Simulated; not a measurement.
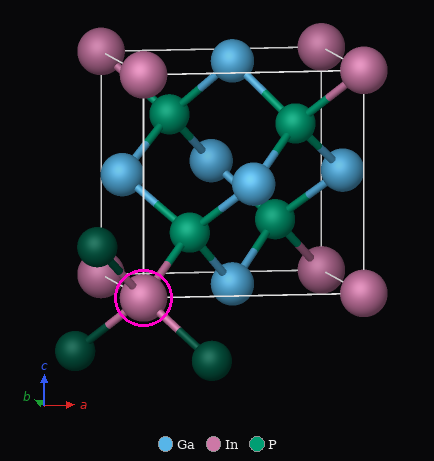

Drawn in the ball-and-stick manner and seen slightly off an axis. The box is the conventional unit cell; atoms on or close to its faces, edges and corners are drawn wherever they repeat. The neighbours of the ringed atom that lie outside the box are added in fainter colours.

What composition does the cell have?

InGa3P4. The cell holds 1 In, 3 Ga, 4 P, counting shared atoms by their share.

Name the atom inside the ring and give its neighbours.

It is the only indium atom in the cell, bonded to four P in a tetrahedral arrangement.

What lattice type does the structure have?

Primitive cubic.

Space group?

P-43m (No. 215), with Ga on 3c, In on 1a and P on 4e.

What are the neighbours of P?

Each P has three Ga and one In in a tetrahedral arrangement.

What is the topology of the bonding, in broad terms?

The bonds build a three-dimensional framework.

The structure comes from a structure listed in the Materials Project, with elements exchanged, so it need not be a known form of the compound. The final geometry of a relaxation with DFT PBEsol, scalar-relativistic, plane waves, PAW is shown.

Cost: the PBEsol cell relaxation behind this (8 atoms in its input) took 88 s of wall time on one thread of Arm Neoverse V1, with a peak memory of 0.44 GiB. Launch command: `dft run input.yaml --threads 1 --pin off --max-ram 2560MiB --backend cpu --events-out ev --progress --plain --runs-dir out`. The host was shared with other jobs. The program was a development build.
